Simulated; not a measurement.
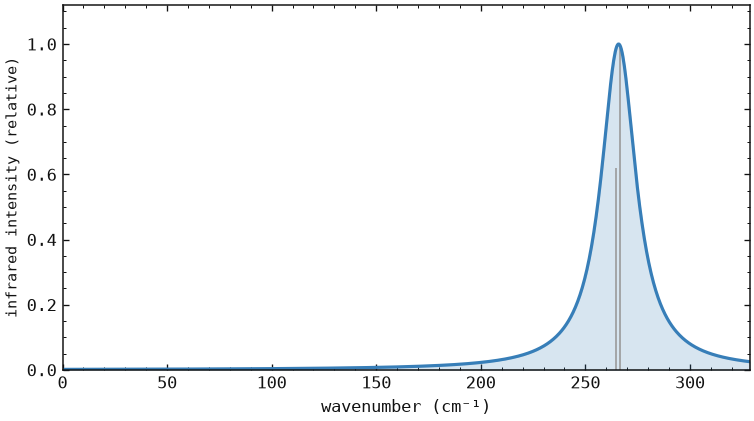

Figure. Infrared spectrum of the zone-centre phonons for GaAs, space group P6_3mc (No. 186). Lines are broadened by Lorentzians of 20 cm⁻¹ full width; the spectrum is scaled to its strongest line. These are zero-field (TO) frequencies; inactive modes don't show.

The strongest infrared line is at 266.6 cm⁻¹, followed by 264.7 (62 % of it).

Method: infrared-active and silent optical phonons at the zone centre of an insulator with atoms at rest in the given cell, intensity summed over the level, zero macroscopic field, imaginary frequencies are negative; PAW. Level: PBE, no spin polarisation.

| setting | value |
| --- | --- |
| wave cutoff | 420 eV |
| k mesh | 12×12×6 |
| occupations | fixed |
| pressure | 3 GPa |

Starting cell:
```cif
data_structure
_symmetry_space_group_name_H-M 'P 1'
_symmetry_Int_Tables_number 1
_cell_length_a 3.9888
_cell_length_b 3.9888
_cell_length_c 6.5798
_cell_angle_alpha 90.000
_cell_angle_beta 90.000
_cell_angle_gamma 120.000
_cell_volume 90.66
loop_
_atom_site_label
_atom_site_type_symbol
_atom_site_fract_x
_atom_site_fract_y
_atom_site_fract_z
_atom_site_occupancy
Ga1 Ga 0.33333 0.66667 0.00012 1
Ga2 Ga 0.66667 0.33333 0.50012 1
As1 As 0.33333 0.66667 0.37388 1
As2 As 0.66667 0.33333 0.87388 1
```

Caveats: a crossing between the sampled k points may be missed; response not fully shown to be converged on the k mesh.

The PBE phonon run behind this needed 6.5 min on one thread of AMD EPYC 9R45 (Zen 5), with a peak memory of 2.7 GiB. Launch command: `dft run input.yaml --threads 1 --pin off --max-ram 3072MiB --backend cpu --events-out ev --progress --plain --runs-dir out`. The host was shared with other jobs. The program was a development build.
